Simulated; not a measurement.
## CoSi: single-point calculation (part 1 of 2)

The run: single-point calculation of CoSi (4 atoms in the cell). Method and program: DFT, PBE, PAW with the program's default frozen-core files, scalar-relativistic, spin-polarised.

The structure derives from a Materials Project entry. It belongs to a series of runs on one base structure; here: moments start +-, PAW files. Figures and captions count atoms from 1; the log counts them from 0 in places.

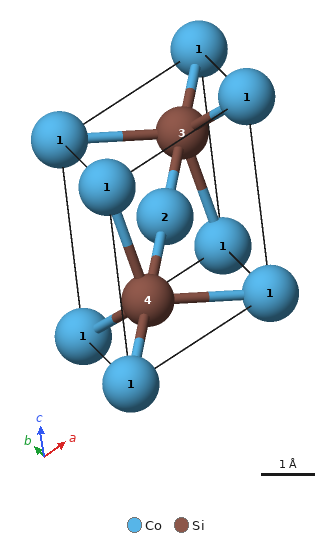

Fig. 1: The structure as given in the input (ball-and-stick view of the reduced cell, seen slightly off an axis; atoms are numbered from 1 in the order of the input). Near neighbours in the crystal (not all of them lie inside the picture): Co has 8 Si at 2.41 Å; Si has 8 Co at 2.41 Å.

**Key numbers**

| quantity | value |
| --- | --- |
| outcome | converged |
| space group (tolerance 0.01 Å) | Pm-3m (221) |
| electrons treated | 42 |
| free energy | −11525.4802 eV |
| Fermi energy | 17.355 eV |
| net moment of the cell | 0.00 μB |
| integrated absolute moment | 0.00 μB |
| pressure | −0.64 GPa |
| largest force (length of the vector) | under 0.001 eV/Å |
| hardware | 2 threads of Intel Xeon (Sapphire Rapids), 16 GiB of memory available, shared host |
| wall time | 12 s (CPU time 22 s) |
| peak memory | 0.51 GiB |

The electronic state found may not be the lowest one. Warnings of the run: a screening estimate came out negative during mixing; starting moments were lost or changed.

**The input**
```yaml
crystal:
  lattice:
    - [2.781334, 2.781334, 0.0]
    - [2.781334, 0.0, 2.781334]
    - [2.781334, 0.0, -2.781334]
  atoms:
    - { symbol: Co, position: [0.0, 0.0, 0.0], spin: 0.6 }
    - { symbol: Co, position: [0.0, 0.5, 0.5], spin: -0.6 }
    - { symbol: Si, position: [0.5, 0.25, 0.75] }
    - { symbol: Si, position: [0.5, 0.75, 0.25] }
magnetization:
  spin_polarized: true
kpoints:
  mp_grid: { grid: [13, 13, 13] }
scf:
  occupations: { method: fermi_dirac, width: 0.03 }
  lower_state_search: "off"
hamiltonian:
  xc: pbe
  pseudopotentials: { kind: paw }
output:
  forces: true
  stress: true
  eigenvalues: true
  populations: true
  write_density: true
  write_potential: true
  elf: true
  volumetric_format: npy
```

Run as:
```bash
dft run input.yaml --threads 2 --pin off --max-ram 6144MiB --backend cpu --events-out ev --progress --plain --runs-dir out
```

**What the program printed**
```
Engine: dft, x86_64-unknown-linux-gnu
Pseudopotentials: kind: paw
Pseudopotential: Co, paw, valence charge 17, recommended cutoff 420 eV (normal), Co.paw
Pseudopotential: Si, paw, valence charge 4, recommended cutoff 420 eV (normal), Si.paw
Functional definition: PBE
  parameter kappa = 0.804
  parameter beta = 0.06672455060314922
  exchange = pbe_x(kappa = kappa, mu = beta*pi^2/3)
  correlation = pbe_c(beta = beta)
Crystal: 4 atoms, lattice volume = 43.032 Å³
Basis set: ecut = 420 eV, 869 PW (Γ), exchange–correlation on 54×54×54 points (8 copies of the dense FFT grid, shifted against one another)
Bands: 26, of which v1, the nominal top of the filled ones, is band 21 counted from 1 (20 counted from 0)
Symmetry: 48 space group operations
Space group: Fm-3m (ITA 225), of the structure as read, at distance tolerance 3.5e-5 Å
Magnetic group: BNS 225.121 (UNI 1623), of the structure as read, at distance tolerance 3.5e-5 Å
k-points: 84 of 2197
Non-local potential: Co, projectors of the file, l = 0: 3, l = 1: 2, l = 2: 3, l = 3: 1
Non-local potential: Si, projectors of the file, l = 0: 2, l = 1: 2, l = 2: 2
PAW form: soft (Blöchl's): semilocal exchange-correlation on the pseudo side does not see the compensation charge
PAW one-centre angular grid: Co, 590 points (default); XC on 64 Gauss nodes
PAW one-centre angular grid: Si, 110 points (default); XC on 64 Gauss nodes
Initial density: superposition of atomic densities (chi_scale 0.1, normalization cell)
Starting moments: Σ|m| = 1.2 μB on 2 of 4 sites
Starting magnetic order: antiferromagnet; a translation exchanges its spin sublattices: spin-degenerate at every k-point
Initial wavefunctions: pseudopotential atomic-orbital guess
Functional: x = pbe(κ = 0.804, μ = 0.2195149727645171), c = pbe(β = 0.06672455060314922)
the translation (0, 0.5, 0.5) carries every atom to within crystal.symmetry.tolerance of an atom of its element with the starting moment reversed, but both spin channels are solved: the dense FFT box has an odd point count along it
SCF iter   1: F=—  HF=-11526.398235 eV  |F-HF|=—  |Δ(HF+E_count)|=         —  Δρ=6.56e-2 (↑6.56e-2 ↓6.56e-2)  dr2=5.87e0  dr2_m=4.16e-1  M=-0.000 μB ∫|m|=0.450 μB  β_m=0.30  ethr=3.10e-3  ⟨swp⟩=5.9  Hψ=17624  notcnv=0
preconditioner: auto → Kerker (q_TF=auto, 2.717 Å⁻¹)  [metal: Δε(μ)=0.026 eV  Ē_g=7.198 eV  σ=0.030 eV  W_gap=0.21  n_scr=14 (ndim 8)  ℏωp=28.9 eV  f_vac=0.000  D(μ)=2.71/eV (n_scr^D=26)]
spin=Collinear: Kerker preconditioning applied to the charge; magnetization (m = ρ↑ − ρ↓) channel mixes plain (no charge-response kernel on spin).
SCF iter   2: F=—  HF=-11525.796629 eV  |F-HF|=—  |Δ(HF+E_count)|=   6.02e-1  Δρ=3.66e-2 (↑3.66e-2 ↓3.66e-2)  dr2=7.37e-1  dr2_m=2.32e-1  M=-0.000 μB ∫|m|=0.432 μB  β_m=0.30  ethr=3.10e-3  ⟨swp⟩=2.1  Hψ=8146  notcnv=0  defer=68
SCF iter   3: F=—  HF=-11525.655033 eV  |F-HF|=—  |Δ(HF+E_count)|=   1.42e-1  Δρ=2.53e-2 (↑2.53e-2 ↓2.53e-2)  dr2=5.43e-1  dr2_m=1.72e-1  M=0.000 μB ∫|m|=0.364 μB  β_m=0.30  ethr=1.75e-3  ⟨swp⟩=2.8  Hψ=7645  notcnv=0  defer=54
SCF iter   4: F=—  HF=-11525.462798 eV  |F-HF|=—  |Δ(HF+E_count)|=   1.92e-1  Δρ=1.81e-2 (↑1.79e-2 ↓1.81e-2)  dr2=8.29e-2  dr2_m=1.06e-1  M=-0.000 μB ∫|m|=0.333 μB  β_m=0.30  ethr=1.29e-3  ⟨swp⟩=2.1  Hψ=7326  notcnv=0  defer=54
SCF iter   5: F=—  HF=-11525.464321 eV  |F-HF|=—  |Δ(HF+E_count)|=   1.52e-3  Δρ=1.47e-2 (↑1.47e-2 ↓1.45e-2)  dr2=1.31e-2  dr2_m=8.01e-2  M=0.000 μB ∫|m|=0.285 μB  β_m=0.30  ethr=1.97e-4  ⟨swp⟩=2.2  Hψ=6418  notcnv=0  defer=42
SCF iter   6: F=—  HF=-11525.466129 eV  |F-HF|=—  |Δ(HF+E_count)|=   1.81e-3  Δρ=1.33e-2 (↑1.12e-2 ↓1.33e-2)  dr2=4.13e-3  dr2_m=5.90e-2  M=-0.001 μB ∫|m|=0.246 μB  β_m=0.30  ethr=3.11e-5  ⟨swp⟩=2.0  Hψ=8682  notcnv=0  defer=40
SCF iter   7: F=—  HF=-11525.469267 eV  |F-HF|=—  |Δ(HF+E_count)|=   3.14e-3  Δρ=1.07e-2 (↑1.07e-2 ↓1.04e-2)  dr2=1.95e-4  dr2_m=4.37e-2  M=-0.000 μB ∫|m|=0.212 μB  β_m=0.30  ethr=9.84e-6  ⟨swp⟩=1.6  Hψ=5104  notcnv=0  defer=40
SCF iter   8: F=—  HF=-11525.472285 eV  |F-HF|=—  |Δ(HF+E_count)|=   3.02e-3  Δρ=9.15e-3 (↑9.11e-3 ↓9.15e-3)  dr2=1.18e-3  dr2_m=3.24e-2  M=-0.001 μB ∫|m|=0.182 μB  β_m=0.30  ethr=4.63e-7  ⟨swp⟩=2.0  Hψ=7730  notcnv=0  defer=40
Mixer restart at iter 8: flushing history
spin-set hold released at iteration 8 (site moments contracting): the magnetisation degrees of freedom join the quasi-Newton model from the next iteration; the mixer history was flushed
SCF iter   9: F=—  HF=-11525.474521 eV  |F-HF|=—  |Δ(HF+E_count)|=   2.24e-3  Δρ=7.81e-3 (↑7.81e-3 ↓7.76e-3)  dr2=2.50e-4  dr2_m=2.38e-2  M=-0.001 μB ∫|m|=0.157 μB  β_m=0.41  ethr=4.63e-7  ⟨swp⟩=2.0  Hψ=8221  notcnv=0  defer=40
SCF iter  10: F=—  HF=-11525.480477 eV  |F-HF|=—  |Δ(HF+E_count)|=   5.96e-3  Δρ=5.23e-3 (↑4.18e-3 ↓5.23e-3)  dr2=1.19e-2  dr2_m=4.65e-3  M=-0.001 μB ∫|m|=0.071 μB  β_m=0.45  ethr=4.63e-7  ⟨swp⟩=2.8  Hψ=9146  notcnv=0  defer=40
SCF iter  11: F=—  HF=-11525.479993 eV  |F-HF|=—  |Δ(HF+E_count)|=   4.84e-4  Δρ=1.14e-3 (↑1.14e-3 ↓9.05e-4)  dr2=1.09e-3  dr2_m=2.41e-5  M=-0.001 μB ∫|m|=0.007 μB  β_m=0.57  ethr=4.63e-7  ⟨swp⟩=2.9  Hψ=9299  notcnv=0  defer=40
SCF iter  12: F=—  HF=-11525.480342 eV  |F-HF|=—  |Δ(HF+E_count)|=   3.49e-4  Δρ=1.90e-3 (↑1.78e-3 ↓1.90e-3)  dr2=4.08e-3  dr2_m=7.42e-6  M=-0.001 μB ∫|m|=0.004 μB  β_m=0.43  ethr=4.63e-7  ⟨swp⟩=2.0  Hψ=8284  notcnv=0  defer=40  recentre
SCF iter  13: F=—  HF=-11525.480107 eV  |F-HF|=—  |Δ(HF+E_count)|=   2.35e-4  Δρ=6.42e-4 (↑6.42e-4 ↓5.57e-4)  dr2=3.59e-4  dr2_m=7.69e-6  M=-0.001 μB ∫|m|=0.004 μB  β_m=0.71  ethr=4.63e-7  ⟨swp⟩=2.3  Hψ=7964  notcnv=0  defer=40
SCF iter  14: F=—  HF=-11525.480181 eV  |F-HF|=—  |Δ(HF+E_count)|=   7.42e-5  Δρ=3.41e-4 (↑3.41e-4 ↓2.93e-4)  dr2=1.26e-4  dr2_m=6.94e-7  M=-0.002 μB ∫|m|=0.002 μB  β_m=0.71  ethr=4.63e-7  ⟨swp⟩=2.0  Hψ=7852  notcnv=0  defer=40
SCF iter  15: F=—  HF=-11525.480164 eV  |F-HF|=—  |Δ(HF+E_count)|=   1.65e-5  Δρ=7.21e-5 (↑1.66e-5 ↓7.21e-5)  dr2=1.34e-6  dr2_m=5.07e-7  M=-0.002 μB ∫|m|=0.003 μB  β_m=0.85  ethr=3.00e-7  ⟨swp⟩=2.0  Hψ=5299  notcnv=0  defer=40
SCF iter  16: F=—  HF=-11525.480170 eV  |F-HF|=—  |Δ(HF+E_count)|=   5.84e-6  Δρ=4.95e-5 (↑4.63e-5 ↓4.95e-5)  dr2=4.37e-9  dr2_m=9.03e-7  M=-0.003 μB ∫|m|=0.003 μB  β_m=0.93  ethr=2.38e-10  ⟨swp⟩=7.0  Hψ=27763  notcnv=0
SCF iter  17: F=—  HF=-11525.480170 eV  |F-HF|=—  |Δ(HF+E_count)|=   1.21e-8  Δρ=5.99e-5 (↑3.59e-5 ↓5.99e-5)  dr2=1.75e-7  dr2_m=8.97e-7  M=-0.003 μB ∫|m|=0.003 μB  β_m=0.93  ethr=1.04e-11  ⟨swp⟩=6.9  Hψ=22234  notcnv=0
SCF iter  18: F=—  HF=-11525.480171 eV  |F-HF|=—  |Δ(HF+E_count)|=   3.42e-7  Δρ=6.61e-5 (↑6.61e-5 ↓6.35e-5)  dr2=2.33e-9  dr2_m=1.65e-6  M=-0.005 μB ∫|m|=0.005 μB  β_m=0.96  ethr=1.04e-11  ⟨swp⟩=5.0  Hψ=25154  notcnv=0
SCF iter  19: F=—  HF=-11525.480170 eV  |F-HF|=—  |Δ(HF+E_count)|=   6.02e-7  Δρ=3.53e-5 (↑3.53e-5 ↓2.19e-5)  dr2=5.39e-8  dr2_m=3.18e-7  M=-0.002 μB ∫|m|=0.002 μB  β_m=0.98  ethr=5.55e-12  ⟨swp⟩=8.3  Hψ=26108  notcnv=0
iter 20 did not close the SCF: its close was put off for a magnetic moment that had not settled (scf_convergence_deferred on its scf_iter line)
SCF iter  20: F=-11525.480170 eV  HF=-11525.480170 eV  |F-HF|=3.48e-9  |Δ(HF+E_count)|=   1.44e-7  Δρ=6.37e-6 (↑6.37e-6 ↓4.36e-6)  dr2=4.83e-9  dr2_m=1.03e-8  M=-0.000 μB ∫|m|=0.000 μB  β_m=0.99  ethr=5.55e-12  ⟨swp⟩=7.9  Hψ=25143  notcnv=0
iter 21 did not close the SCF: its close was put off for a magnetic moment that had not settled (scf_convergence_deferred on its scf_iter line)
SCF iter  21: F=-11525.480170 eV  HF=-11525.480170 eV  |F-HF|=1.25e-9  |Δ(HF+E_count)|=   4.87e-9  Δρ=1.14e-6 (↑1.14e-6 ↓1.05e-6)  dr2=1.33e-9  dr2_m=7.59e-11  M=-0.000 μB ∫|m|=0.000 μB  β_m=0.80  ethr=5.55e-12  ⟨swp⟩=4.6  Hψ=23015  notcnv=0
SCF iter  22: F=-11525.480170 eV  HF=-11525.480170 eV  |F-HF|=1.56e-10  |Δ(HF+E_count)|=  9.82e-11  Δρ=3.63e-7 (↑3.45e-7 ↓3.63e-7)  dr2=1.64e-10  dr2_m=1.40e-12  M=-0.000 μB ∫|m|=0.000 μB  ethr=3.17e-12  ⟨swp⟩=4.3  Hψ=18995  notcnv=0
WARN: the starting moments were not kept: the SCF closed with an absolute magnetisation of 4.1e-6 μB, where they sum to 1.2 μB in size (2 sites). That is at most 0.1 of that sum. Measured as dr2_m measures the in/out step, that magnetisation stands 1.5e-11 eV from none, at or under the dr2_threshold of 1.0e-7 eV: it is no larger than a step whose dr2_m would equal this threshold. The system may hold no moment; this SCF shows only that its start led to no more than that. To try another start: raise the starting moments (crystal.atoms[].spin, magnetization.per_species, magnetization.initial_magnetization, or on a non-collinear deck that types none of these the spinor_matrix: blocks that start its atoms; where the total moment is fixed, keep their sum and leave initial_magnetization as it is; typed ones take the place of any that the run laid by itself, positive ones on a crystal's lanthanoids without a Hubbard term where scf.initial_density.shell_occupations: [] is typed) or, if the notice of its spin-set hold's release reads "site moments contracting" or "site moments show no strong build", lengthen the hold (scf.mixing.spin_hold: { on: { confirm: 4 } }). Each may lead to a state that holds a moment. A second SCF, from the converged charge density, with the starting moments and any scf.initial_density.shell_occupations laid on it anew, would have followed, and was not run: the deck does not ask for one (magnetization.retry_lost_moments is false, the default). To let it run, set magnetization.retry_lost_moments: true and run the deck again, where that key's refused combinations let it; where memory then withholds it, that run's warning says so.
The SCF converged. Along the directions that its mixing steps explored, a Ritz value of the dielectric operator 1 − χ₀K read negative at each of the last 4 readings (its real part and the size of its imaginary part sum to between -0.33 and -0.33).
SCF 1 converged in 22 iterations: F = -11525.480170 eV  dr2 = 1.64e-10
  greatest PAW one-centre occupation: 1.000 electrons in one spin orbital (limit 2), on the Co atom at site 1 (counted from 0), in its partial waves of l = 1
```
